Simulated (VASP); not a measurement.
## A series of single points on InAgS2

System: InAgS2 (4 atoms in the cell).
Method: Kohn-Sham DFT of a periodic cell, PBE, VASP PAW PBE potentials, recommended, no spin polarisation (VASP 6.6.1).

The 7 runs differ only in the geometry, by an even scaling of the cell at fixed fractional positions. The structure derives from a Materials Project entry.

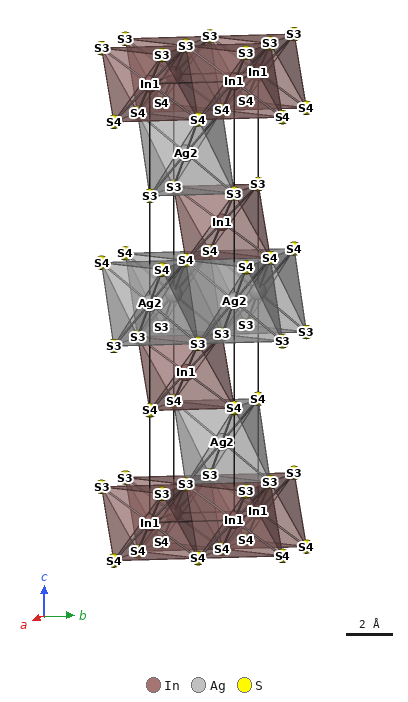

Figure 1. The structure of run 4 (polyhedral view of the cell 3 times as large as that of the calculation, set on its symmetry axes, seen slightly off an axis; polyhedra are completed across the faces of the cell; atoms are numbered from 1 in the order of the input).

### INCAR of run 4
```
SYSTEM = InAgS2
PREC     = Accurate       ! precision mode
ENCUT    = 520            ! plane-wave cutoff, eV
EDIFF    = 1E-7           ! SCF threshold, eV
ISMEAR   = -1             ! smearing method
SIGMA    = 0.05           ! smearing width, eV
LREAL    = .False.        ! projectors in reciprocal space
LASPH    = .True.         ! aspherical terms in the spheres
NELM     = 100            ! most SCF steps
ALGO     = Normal         ! electronic algorithm
ISIF     = 2              ! what is computed and relaxed
LWAVE    = .False.        ! write WAVECAR
LCHARG   = .False.        ! write CHGCAR
GGA      = PE             ! functional
NBANDS   = 26             ! bands
```

### KPOINTS of run 4
```
Automatic mesh
0
Gamma
  8 8 8
  0 0 0
```

### POSCAR of run 4
```
InAgS2
1.0
    1.9110112098      1.1033228364      6.4663672339
   -1.9110112098      1.1033228364      6.4663672339
    0.0000000000     -2.2066456728      6.4663672339
In Ag S
1 1 2
Direct
    0.0000000000      0.0000000000      0.0000000000
    0.5000000000      0.5000000000      0.5000000000
    0.7445670000      0.7445670000      0.7445670000
    0.2554330000      0.2554330000      0.2554330000
```

Command:
```bash
cat potpaw_PBE.64/In_d/POTCAR potpaw_PBE.64/Ag/POTCAR potpaw_PBE.64/S/POTCAR > POTCAR
mpirun -np 1 vasp_std > vasp.out
```

Run 3 has the same physical settings and fractional positions; its lattice vectors (Å) are:
```
   1.898185    1.095918    6.422967
  -1.898185    1.095918    6.422967
   0.000000   -2.191836    6.422967
```

### Results, with one run withheld

```tsv
run	volume per atom (Å³)	free energy per atom, from the lowest run given (meV)	pressure (GPa)	gap on the mesh (eV)
1	19.224	17.32	4.97	0.20
2	19.633	7.01	3.01	0.20
3	20.042	?	?	?
4	20.451	0.00	−0.27	0.20
5	20.860	2.32	−1.64	0.19
6	21.269	7.96	−2.86	0.18
7	21.678	16.53	−3.94	0.17
```

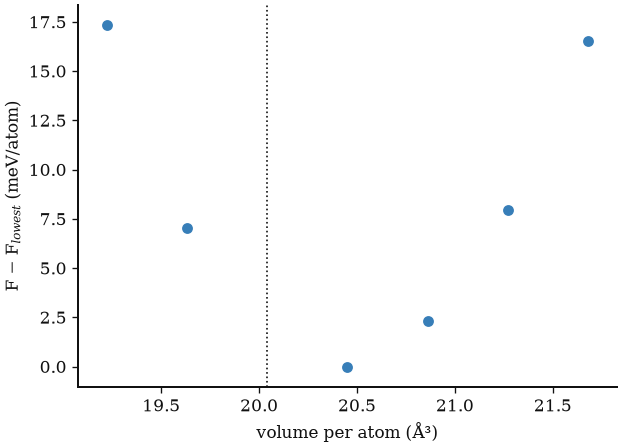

Figure 2. Free energy per atom of the runs given; the dotted line marks run 3.

What should run 3 give?

A cubic polynomial in V^(−2/3) (the Birch–Murnaghan form), fitted to the 6 runs given, misses them by at most 0.01 meV per atom. With x = V^(−2/3) − 0.13355 Å⁻², it reads F = 0.069203 − 494.65 x + 5.8728e+05 x² + 1.8997e+06 x³ (meV per atom). At run 3 it gives 1.41 meV per atom, and the run itself gives 1.41. The slope of the fit gives a pressure −dF/dV of 1.34 GPa there, and the run prints 1.28 GPa. The two needn't agree exactly: the fit is approximate, and the printed stress carries an error of its own. The fit has its minimum at 20.393 Å³ per atom, where V d²F/dV² gives 73.9 GPa. Cell shape and fractional positions are held, so this is the stiffness under even scaling; the relaxed bulk modulus wasn't computed.

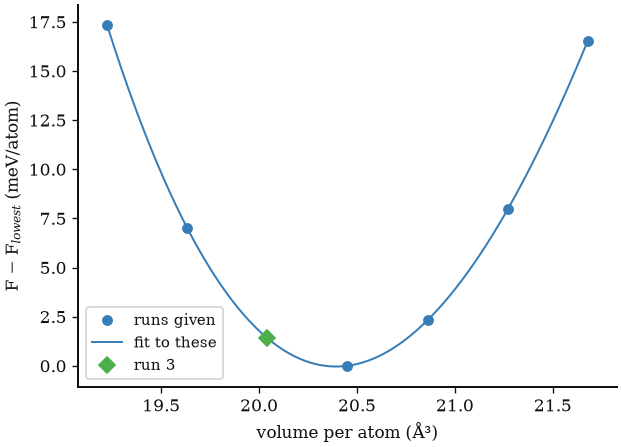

Figure 3. The fit and the withheld run.

### OSZICAR and lines of OUTCAR (run 3)
```
N       E                     dE             d eps       ncg     rms          rms(c)
DAV:   1     0.295459650143E+03    0.29546E+03   -0.16680E+04  3382   0.153E+03
DAV:   2     0.128510454720E+02   -0.28261E+03   -0.26946E+03  3540   0.376E+02
DAV:   3    -0.146885540943E+02   -0.27540E+02   -0.26882E+02  4230   0.116E+02
DAV:   4    -0.157186472830E+02   -0.10301E+01   -0.10253E+01  3990   0.221E+01
DAV:   5    -0.157588211737E+02   -0.40174E-01   -0.40158E-01  4978   0.452E+00    0.999E+00
DAV:   6    -0.148949187133E+02    0.86390E+00   -0.17353E+00  5028   0.225E+01    0.732E+00
DAV:   7    -0.148939779960E+02    0.94072E-03   -0.79978E-01  4124   0.645E+00    0.349E+00
DAV:   8    -0.148899110330E+02    0.40670E-02   -0.29547E-02  4410   0.159E+00    0.103E+00
DAV:   9    -0.148898942446E+02    0.16788E-04   -0.45234E-03  3712   0.419E-01    0.228E-01
DAV:  10    -0.148899406257E+02   -0.46381E-04   -0.22585E-04  4682   0.149E-01    0.119E-01
DAV:  11    -0.148900273142E+02   -0.86688E-04   -0.11683E-04  3614   0.694E-02    0.197E-02
DAV:  12    -0.148900329493E+02   -0.56351E-05   -0.61505E-06  4344   0.179E-02    0.105E-02
DAV:  13    -0.148900337084E+02   -0.75913E-06   -0.10778E-06  3690   0.700E-03    0.248E-03
DAV:  14    -0.148900337309E+02   -0.22509E-07   -0.23467E-07  3686   0.287E-03
   1 F= -.14890034E+02 E0= -.14888765E+02  d E =-.253809E-02
[... from OUTCAR:]
  free energy    TOTEN  =       -14.89003373 eV
  energy without entropy =      -14.88749564  energy(sigma->0) =      -14.88876469
 E-fermi :   6.3292     XC(G=0): -10.5043     alpha+bet :-12.1853
  free  energy   TOTEN  =       -14.8900337309 eV
  energy  without entropy=      -14.8874956439  energy(sigma->0) =      -14.88876469
```

Wall times with 4 atoms in the input: PBE single point, 6.1 min; PBE equation of state (6 runs), 5.1 to 9.8 min each. They ran on one MPI rank of Intel Xeon Platinum 8488C (Sapphire Rapids). Each time covers all that its run computed. The hosts were shared with other jobs, which can slow a run.
